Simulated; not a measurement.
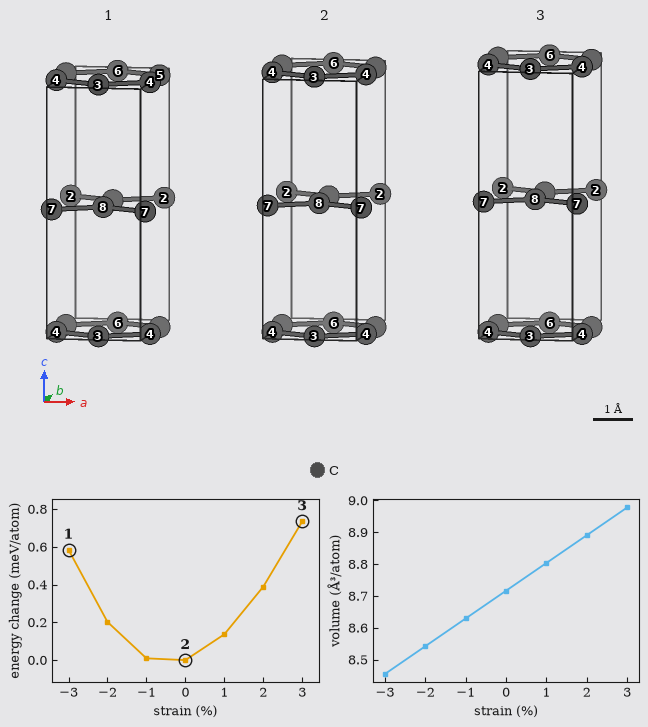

Members of a series of calculations on solid C (set up in Fmmm), marked on the first curve. The picture is a ball-and-stick view of the cell of the calculation, seen slightly off an axis.

These are results of DFT LDA, scalar-relativistic, plane waves, PAW, not measurements. Set-up: plane-wave cutoff 420 eV; k-point mesh 14 × 8 × 6; occupations gaussian; smearing width 0.1 eV; no spin polarisation.

Question: Which kind of strain is it, and how does the structure respond?

Answer: Strain along c alone, the other axes held, atoms relaxed. 1 (strain −3.0 %): energy change 0.6 meV/atom, volume 8.45 Å³ per atom. 2 (strain 0.0 %): energy change 0.0 meV/atom, volume 8.72 Å³ per atom. 3 (strain 3.0 %): energy change 0.7 meV/atom, volume 8.98 Å³ per atom. The rest compares 1 with 3. Cell: a unchanged at 2.446 Å, b unchanged at 4.233 Å, c 6.533 → 6.937 Å (+6.2 %). Volume +6.2 %. 

Limits of the set-up: without a dispersion correction the spacing of layers or molecules that only dispersion holds together is unreliable.

Wall-clock times with 8 atoms in the input, where recorded: LDA single point, 22 s; LDA relaxation (6 runs), 25 to 31 s each. They ran on one thread of AMD EPYC 7R43 (Zen 3). The times give a sense of scale, and aren't a controlled comparison. The hosts were shared, and the program was a development build.
